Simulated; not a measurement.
# TiO2 (Imma): further runs, part 2 of 2

### 4 Band structure, PBE+U

input.yaml reads:

```yaml
crystal:
  lattice:
    - [-2.97316, 3.287369, 3.287402]
    - [2.97316, -3.287369, 3.287402]
    - [2.97316, 3.287369, -3.287402]
  atoms:
    - { symbol: Ti, position: [0.0, 0.5, 0.0] }
    - { symbol: Ti, position: [0.0, 0.0, 0.5] }
    - { symbol: Ti, position: [0.495245, 0.245245, 0.25] }
    - { symbol: Ti, position: [0.504755, 0.754755, 0.75] }
    - { symbol: O, position: [0.695081, 0.69523, 0.500149] }
    - { symbol: O, position: [0.695081, 0.194932, 0.999851] }
    - { symbol: O, position: [0.804516, 0.749617, 0.054899] }
    - { symbol: O, position: [0.194718, 0.749617, 0.445101] }
    - { symbol: O, position: [0.805282, 0.250383, 0.554899] }
    - { symbol: O, position: [0.304919, 0.805068, 0.000149] }
    - { symbol: O, position: [0.195484, 0.250383, 0.945101] }
    - { symbol: O, position: [0.304919, 0.30477, 0.499851] }
hamiltonian:
  xc: pbe
  pseudopotentials: { kind: paw }
  hubbard: { sites: [{ species: Ti, l: d, u_eff: 2.0 }] }
kpoints:
  mp_grid: { grid: [6, 6, 6] }
  band_path:
    path:
      - [[0.0, 0.0, 0.0], [-0.5, 0.0, 0.0], [-0.5, -0.5, 0.5], [0.0, 0.0, 0.0], [0.4544894662, -0.4544894662, -0.4544894662], [-0.25, -0.25, -0.25], [0.0, -0.5, 0.0], [-0.4544894662, -0.5455105338, 0.4544894662], [-0.5, -0.5, 0.5]]
      - [[-0.5, 0.0, 0.0], [-0.25, -0.25, -0.25]]
    npoints: 10
scf:
  occupations: { method: fermi_dirac, width: 0.05 }
  n_extra_bands: 30
output:
  forces: true
  stress: true
  eigenvalues: true
  fatbands: false
```

Potentials or basis: built-in PAW.

Run with:

```console
> dft run input.yaml --threads 4 --pin off --max-ram 11264MiB --backend cpu --events-out ev --progress --plain --runs-dir out
```

Log:

```text
Warning: RAYON_NUM_THREADS=4 ignored (pool sized by the plan → 4); use --threads N
Ti: projections on atomic orbitals take those of the free atom [Ne] 3s2 3p6 3d2 4s2, of charge +0.00 (hamiltonian.pseudopotentials.projection_atoms); the dataset's partial waves leave at most 4.1e-7 of an orbital's norm unspanned inside its sphere
O: projections on atomic orbitals take those of the free atom [He] 2s2 2p4, of charge +0.00 (hamiltonian.pseudopotentials.projection_atoms); the dataset's partial waves leave at most 1.9e-8 of an orbital's norm unspanned inside its sphere
scf.n_extra_bands = 30 over 48 filled bands (N_el = 96.0): the run solves 78 bands
Engine: dft, aarch64-unknown-linux-gnu
Pseudopotentials: kind: paw
Pseudopotential: Ti, paw, valence charge 12, recommended cutoff 420 eV (normal), Ti.paw
Pseudopotential: O, paw, valence charge 6, recommended cutoff 420 eV (normal), O.paw
Functional definition: PBE
  parameter kappa = 0.804
  parameter beta = 0.06672455060314922
  exchange = pbe_x(kappa = kappa, mu = beta*pi^2/3)
[... 60 lines left out ...]
  atom   7  O     -0.00000000     0.05819576     0.02205715
  atom   8  O      0.00000000    -0.05819576     0.02205715
  atom   9  O     -0.00000000     0.05819576    -0.02205715
  atom  10  O      0.00511866     0.00000000     0.04642123
  atom  11  O      0.00000000    -0.05819576    -0.02205715
  atom  12  O     -0.00511866     0.00000000     0.04642123
  max |Σ_I F_I| component: 6.94e-18 eV/Å
--- Stress (GPa, compression-positive) ---
        1.154587       0.000000       0.000000
        0.000000      -0.292668      -0.000000
        0.000000      -0.000000      -0.199992
  P = ⅓ Tr σ = 0.2206 GPa (2.206 kbar)
--- Band table (eV; the first three rows and the last of 46) ---
  k-point 0: bands = ["-48.6072", "-48.5905", "-48.5655", "-48.5584", "-25.0815", "-25.0754", "-24.8706", "-24.8692", "-24.7477", "-24.7401", "-24.7371", "-24.7317", "-24.7308", "-24.7278", "-24.6885", "-24.6594", "-9.2502", "-8.0537", "-7.9512", "-7.9510", "-7.7239", "-7.7227", "-7.4484", "-7.4466", "3.2366", "3.7066", "4.2605", "4.3273", "4.3298", "4.3569", "4.3578", "5.1528", "5.1532", "5.4083", "5.4099", "6.0947", "6.0972", "6.2981", "6.3007", "6.9030", "7.6726", "7.6789", "8.1451", "8.1725", "8.1727", "8.4005", "8.4017", "8.8736", "10.9255", "11.1582", "11.4397", "11.4760", "11.4948", "11.5854", "11.6040", "12.0862", "12.0946", "12.2331", "12.2467", "12.9790", "13.3061", "14.4591", "14.4638", "14.5485", "14.5537", "15.1820", "15.1867", "16.0993", "16.4445", "20.2407", "20.2444", "20.3706", "20.3742", "22.5887", "22.5966", "23.1133", "23.3436", "23.3437"]
  k-point 1: bands = ["-48.6043", "-48.5889", "-48.5681", "-48.5610", "-25.0570", "-25.0493", "-24.8628", "-24.8558", "-24.7637", "-24.7581", "-24.7360", "-24.7290", "-24.7250", "-24.7240", "-24.7137", "-24.6882", "-9.1363", "-8.0228", "-8.0022", "-7.9192", "-7.7907", "-7.7044", "-7.5197", "-7.4840", "3.4055", "3.8400", "4.1723", "4.3609", "4.3838", "4.4009", "4.5270", "5.0680", "5.0697", "5.3529", "5.5258", "6.2309", "6.2584", "6.3222", "6.4736", "6.7255", "7.4955", "7.5805", "7.7108", "8.0067", "8.1141", "8.1367", "8.2103", "8.7855", "11.1162", "11.3435", "11.4243", "11.4297", "11.6266", "11.6291", "11.7261", "12.0384", "12.1639", "12.1812", "12.3097", "13.1736", "13.1987", "13.9958", "14.4956", "14.5397", "14.9644", "15.0318", "15.0736", "15.9449", "16.8407", "20.3589", "20.5482", "20.5512", "20.5925", "22.2953", "22.8004", "23.1547", "23.4412", "23.8656"]
  k-point 2: bands = ["-48.5962", "-48.5842", "-48.5752", "-48.5679", "-24.9888", "-24.9774", "-24.8450", "-24.8233", "-24.7927", "-24.7885", "-24.7719", "-24.7713", "-24.7372", "-24.7290", "-24.7247", "-24.7190", "-8.8323", "-8.1226", "-7.9469", "-7.9280", "-7.8307", "-7.7195", "-7.6843", "-7.5796", "3.7304", "4.2804", "4.2921", "4.3561", "4.3882", "4.5599", "4.6764", "4.9419", "5.2128", "5.2868", "5.7465", "5.9577", "6.4840", "6.5307", "6.5398", "6.7578", "6.8115", "6.9957", "7.3809", "7.6833", "7.8050", "7.8452", "8.1237", "8.5039", "11.2871", "11.3497", "11.3823", "11.7593", "11.8685", "11.9337", "11.9770", "12.0157", "12.0359", "12.1789", "12.5177", "12.9259", "13.6122", "13.6729", "14.4076", "14.5149", "14.5466", "14.8390", "15.2889", "15.6309", "17.8777", "20.0000", "21.0237", "21.0724", "21.2896", "22.2998", "23.2380", "23.4382", "23.7871", "23.8160"]
  k-point 45: bands = ["-48.6006", "-48.5934", "-48.5650", "-48.5579", "-25.0822", "-25.0761", "-24.8805", "-24.8793", "-24.7461", "-24.7386", "-24.7360", "-24.7306", "-24.7244", "-24.7216", "-24.6767", "-24.6710", "-8.5721", "-8.5705", "-7.8705", "-7.8703", "-7.8318", "-7.8306", "-7.5692", "-7.5674", "3.4793", "3.4818", "4.4839", "4.4884", "5.0909", "5.0911", "5.2480", "5.2483", "5.3390", "5.3393", "6.0476", "6.0491", "6.0704", "6.0749", "6.6846", "6.6893", "6.8380", "6.8426", "7.4399", "7.4414", "7.5548", "7.5573", "7.7685", "7.7720", "10.9192", "10.9263", "11.5124", "11.5143", "11.8892", "11.8909", "12.1854", "12.1984", "12.5229", "12.5318", "12.7073", "12.7115", "14.0593", "14.0651", "14.3512", "14.3587", "14.5703", "14.5750", "15.1696", "15.1770", "19.8913", "19.8930", "21.0379", "21.0390", "21.4969", "21.4999", "23.3808", "23.3860", "24.0331", "24.0356"]
Occupation matrices written to <dir>
```

occupation_matrices:

```text
# The occupation matrices of the corrected shells as a run of the program 0.0.0 ended. An entry of
# hamiltonian.hubbard.sites starts from them by `starting_ns: <path of this file>`, where that key's refused
# combinations let it.
# Free energy -14547.929069 eV.
# projection_atom_Ti: [Ne] 3s2 3p6 3d2 4s2
[... 51 lines left out ...]
    matrix:
      - [0.16995781511436872, -1.2197274440461925e-19, 1.3552527156068805e-19, 0.05952879041891954, 1.6263032587282567e-19]
      - [-1.3552527156068805e-19, 0.30915012962021393, 4.336808689942018e-19, -2.710505431213761e-20, 1.0842021724855044e-19]
      - [1.0842021724855044e-19, 4.336808689942018e-19, 0.16976670820075032, -5.421010862427522e-20, 2.168404344971009e-19]
      - [0.05952879041891954, -5.421010862427522e-20, -5.421010862427522e-20, 0.2558581240297546, -2.710505431213761e-20]
      - [1.4907779871675686e-19, 1.0842021724855044e-19, 2.168404344971009e-19, -2.710505431213761e-20, 0.17127244905839462]
```

It took 18 s on 4 threads of Arm Neoverse V2, shared host; peak memory 1.2 GiB.

What came out:

- Free energy: -14547.9291 eV
- Pressure: 0.2 GPa
- Largest force: 0.063 eV/Å
- Band gap on the k mesh: 2.05 eV
- Band gap along the path: 2.05 eV

Forces on the atoms (eV/Å):
```
Ti   0.000  0.000  0.000
Ti   0.000  0.000  0.000
Ti   0.000  0.000  0.063
Ti   0.000  0.000 -0.063
O    0.005  0.000 -0.046
O   -0.005  0.000 -0.046
O    0.000  0.058  0.022
O    0.000 -0.058  0.022
O    0.000  0.058 -0.022
O    0.005  0.000  0.046
O    0.000 -0.058 -0.022
O   -0.005  0.000  0.046
```

Stress tensor (GPa, compression positive):
```
 1.15  0.00  0.00
 0.00 -0.29  0.00
 0.00  0.00 -0.20
```

Levels at the corners of the path, in eV from the valence-band top:
| point | band 46 | band 47 | band 48 | band 49 | band 50 | band 51 |
| --- | --- | --- | --- | --- | --- | --- |
| Γ | -0.47 | -0.47 | 0.00 | 2.05 | 2.28 | 2.57 |
| X | -1.01 | -0.73 | -0.73 | 2.09 | 2.09 | 2.64 |
| M | -1.32 | -1.11 | -1.10 | 2.05 | 2.05 | 2.64 |
| Γ | -0.47 | -0.47 | 0.00 | 2.05 | 2.28 | 2.57 |
| Z | -1.39 | -1.13 | -1.13 | 2.09 | 2.09 | 2.65 |
| P | -0.83 | -0.81 | -0.81 | 2.67 | 2.67 | 2.68 |
| N | -1.20 | -0.64 | -0.62 | 2.41 | 2.42 | 2.74 |
| Z1 | -1.39 | -1.13 | -1.13 | 2.09 | 2.09 | 2.65 |
| M | -1.32 | -1.11 | -1.10 | 2.05 | 2.05 | 2.64 |
| X | -1.01 | -0.73 | -0.73 | 2.09 | 2.09 | 2.64 |
| P | -0.83 | -0.81 | -0.81 | 2.67 | 2.67 | 2.68 |

Eigenvalues of the final occupation matrices:
```csv
site,spin,trace,eigenvalues
site 1,1,1.08,0.14 0.17 0.17 0.29 0.31
site 2,1,1.08,0.14 0.17 0.17 0.29 0.31
site 3,1,1.08,0.14 0.17 0.17 0.29 0.31
site 4,1,1.08,0.14 0.17 0.17 0.29 0.31
```

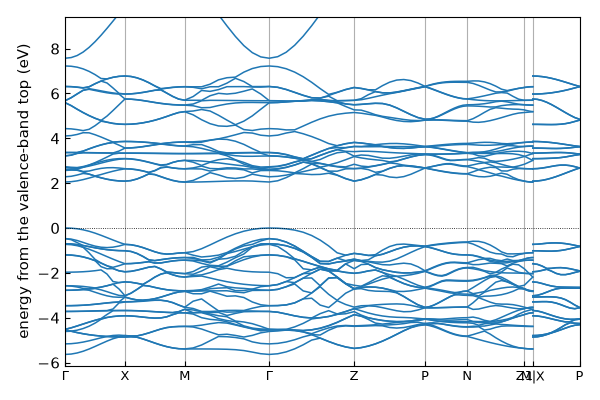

Bands along the path. Deeper bands lie below the picture.

Caveat: the pressure holds a Pulay correction of +0.7 GPa for the finite cutoff.

### 5 Band structure, PBE+U

input.yaml, as its differences from that of step 4:

```diff
@@ -21,3 +21,3 @@
   pseudopotentials: { kind: paw }
-  hubbard: { sites: [{ species: Ti, l: d, u_eff: 2.0 }] }
+  hubbard: { sites: [{ species: Ti, l: d, u_eff: 3.0 }] }
 kpoints:
```

Run with:

```console
> dft run input.yaml --threads 4 --pin off --max-ram 11264MiB --backend cpu --events-out ev --progress --plain --runs-dir out
```

It took 18 s on 4 threads of Arm Neoverse V2, shared host; peak memory 1.2 GiB.

The run converged. Its results:

- Free energy: -14544.6758 eV
- Pressure: 1.1 GPa
- Largest force: 0.089 eV/Å
- Band gap on the k mesh: 2.15 eV
- Band gap along the path: 2.15 eV

Forces in eV/Å, atoms in the order of the input:
```
Ti   0.000  0.000  0.000
Ti   0.000  0.000  0.000
Ti   0.000  0.000  0.089
Ti   0.000  0.000 -0.089
O   -0.005  0.000 -0.045
O    0.005  0.000 -0.045
O    0.000  0.057  0.024
O    0.000 -0.057  0.024
O    0.000  0.057 -0.024
O   -0.005  0.000  0.045
O    0.000 -0.057 -0.024
O    0.005  0.000  0.045
```

Stress tensor (GPa, compression positive):
```
2.80 0.00 0.00
0.00 0.17 0.00
0.00 0.00 0.27
```

Levels at the corners of the path, in eV from the valence-band top:
| point | band 45 | band 46 | band 47 | band 48 | band 49 | band 50 | band 51 | band 52 |
| --- | --- | --- | --- | --- | --- | --- | --- | --- |
| Γ | -0.72 | -0.49 | -0.49 | 0.00 | 2.17 | 2.38 | 2.68 | 2.70 |
| X | -1.03 | -1.03 | -0.74 | -0.74 | 2.21 | 2.21 | 2.74 | 2.74 |
| M | -1.35 | -1.35 | -1.13 | -1.13 | 2.15 | 2.15 | 2.74 | 2.74 |
| Γ | -0.72 | -0.49 | -0.49 | 0.00 | 2.17 | 2.38 | 2.68 | 2.70 |
| Z | -1.42 | -1.42 | -1.16 | -1.16 | 2.19 | 2.19 | 2.74 | 2.74 |
| P | -0.83 | -0.83 | -0.82 | -0.82 | 2.77 | 2.77 | 2.78 | 2.78 |
| N | -1.21 | -1.20 | -0.65 | -0.63 | 2.52 | 2.53 | 2.83 | 2.86 |
| Z1 | -1.42 | -1.42 | -1.16 | -1.16 | 2.19 | 2.19 | 2.74 | 2.74 |
| M | -1.35 | -1.35 | -1.13 | -1.13 | 2.15 | 2.15 | 2.74 | 2.74 |
| X | -1.03 | -1.03 | -0.74 | -0.74 | 2.21 | 2.21 | 2.74 | 2.74 |
| P | -0.83 | -0.83 | -0.82 | -0.82 | 2.77 | 2.77 | 2.78 | 2.78 |

Eigenvalues of the final occupation matrices:
| site | spin | trace | eigenvalues |
| --- | --- | --- | --- |
| site 1 | 1 | 1.05 | 0.13 0.16 0.16 0.29 0.31 |
| site 2 | 1 | 1.05 | 0.13 0.16 0.16 0.29 0.31 |
| site 3 | 1 | 1.05 | 0.13 0.16 0.16 0.29 0.31 |
| site 4 | 1 | 1.05 | 0.13 0.16 0.16 0.29 0.31 |

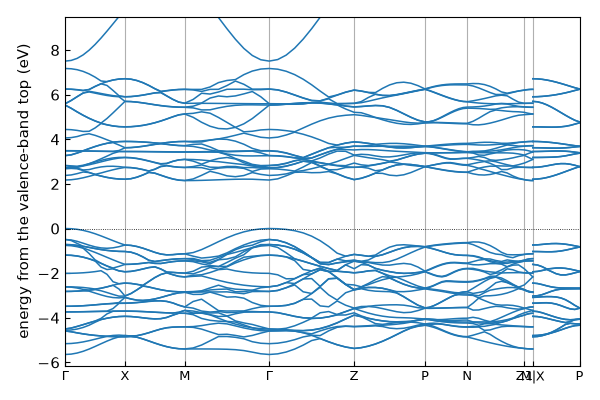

Bands along the path. Deeper bands lie below the picture.

Caveat: the pressure holds a Pulay correction of +0.7 GPa for the finite cutoff.

### 6 Band structure, PBE+U

input.yaml, as its differences from that of step 5:

```diff
@@ -21,3 +21,3 @@
   pseudopotentials: { kind: paw }
-  hubbard: { sites: [{ species: Ti, l: d, u_eff: 3.0 }] }
+  hubbard: { sites: [{ species: Ti, l: d, u_eff: 4.0 }] }
 kpoints:
@@ -36,2 +36,2 @@
   eigenvalues: true
-  fatbands: false
+  fatbands: true
```

Potentials or basis: built-in PAW.

Run with:

```console
> dft run input.yaml --threads 4 --pin off --max-ram 11264MiB --backend cpu --events-out ev --progress --plain --runs-dir out
```

Wall time 23 s (4 threads of Arm Neoverse V2, shared host); peak memory 1.2 GiB.

The run converged. Its results:

* Free energy: -14541.4829 eV
* Pressure: 2.0 GPa
* Largest force: 0.117 eV/Å
* Band gap on the k mesh: 2.26 eV
* Band gap along the path: 2.26 eV

Forces on the atoms (eV/Å):
```
Ti   0.000  0.000  0.000
Ti   0.000  0.000  0.000
Ti   0.000  0.000  0.117
Ti   0.000  0.000 -0.117
O   -0.015  0.000 -0.042
O    0.015  0.000 -0.042
O    0.000  0.055  0.026
O    0.000 -0.055  0.026
O    0.000  0.055 -0.026
O   -0.015  0.000  0.042
O    0.000 -0.055 -0.026
O    0.015  0.000  0.042
```

Stress tensor (GPa, compression positive):
```
4.53 0.00 0.00
0.00 0.67 0.00
0.00 0.00 0.77
```

Levels at the corners of the path, in eV from the valence-band top:
```csv
point,band 44,band 45,band 46,band 47,band 48,band 49,band 50,band 51,band 52,band 53
Γ,-0.73,-0.73,-0.51,-0.51,0.00,2.31,2.48,2.80,2.81,2.83
X,-1.62,-1.05,-1.05,-0.75,-0.75,2.34,2.34,2.85,2.85,3.29
M,-1.46,-1.39,-1.38,-1.16,-1.16,2.26,2.26,2.84,2.85,3.19
Γ,-0.73,-0.73,-0.51,-0.51,0.00,2.31,2.48,2.80,2.81,2.83
Z,-1.48,-1.45,-1.45,-1.19,-1.19,2.30,2.30,2.85,2.85,3.04
P,-1.91,-0.83,-0.83,-0.82,-0.82,2.89,2.89,2.89,2.89,3.49
N,-1.54,-1.21,-1.21,-0.66,-0.64,2.64,2.64,2.93,2.96,3.25
Z1,-1.48,-1.45,-1.45,-1.19,-1.19,2.30,2.30,2.85,2.85,3.04
M,-1.46,-1.39,-1.38,-1.16,-1.16,2.26,2.26,2.84,2.85,3.19
X,-1.62,-1.05,-1.05,-0.75,-0.75,2.34,2.34,2.85,2.85,3.29
P,-1.91,-0.83,-0.83,-0.82,-0.82,2.89,2.89,2.89,2.89,3.49
```

Eigenvalues of the final occupation matrices:
```csv
site,spin,trace,eigenvalues
site 1,1,1.03,0.12 0.15 0.16 0.29 0.31
site 2,1,1.03,0.12 0.15 0.16 0.29 0.31
site 3,1,1.03,0.12 0.15 0.16 0.29 0.31
site 4,1,1.03,0.12 0.15 0.16 0.29 0.31
```

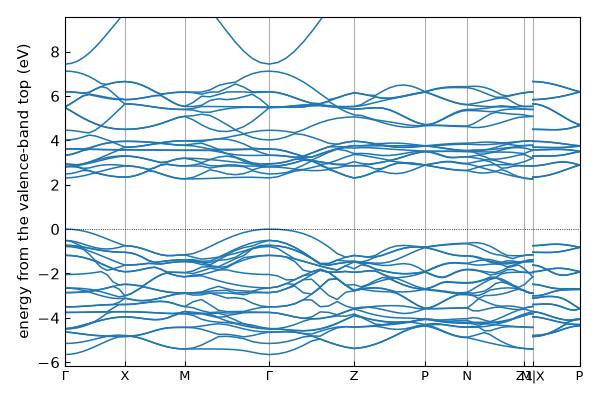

Bands along the path. Deeper bands lie below the picture.

Caveat: the pressure holds a Pulay correction of +0.7 GPa for the finite cutoff.

### 7 Summary

```csv
level,U,hubbard projectors,double counting,gap on the mesh (eV),pressure (GPa),largest force (eV/Å)
PBE,-,-,-,1.84,-1.4,0.06
PBE+U,Ti d U = 1 eV,ortho-atomic (the default),fll (the default),1.94,-0.6,0.06
PBE+U,Ti d U = 2 eV,ortho-atomic (the default),fll (the default),2.05,0.2,0.06
PBE+U,Ti d U = 3 eV,ortho-atomic (the default),fll (the default),2.15,1.1,0.09
PBE+U,Ti d U = 4 eV,ortho-atomic (the default),fll (the default),2.26,2.0,0.12
```

Alike in all rows: task band structure; potentials or basis built-in PAW; no spin polarisation; cell as given; k mesh 6 × 6 × 6; cutoff (eV) 420; smearing fermi-dirac 0.05 eV.

On the cell as given the gap runs from 1.84 eV (PBE) to 2.26 eV (PBE+U). The pressure there spans -1.4 GPa (PBE) to 2.0 GPa (PBE+U); a positive pressure means that this level wants a larger cell, a negative one a smaller.

Absolute energies hang on the potentials; compare differences alone.
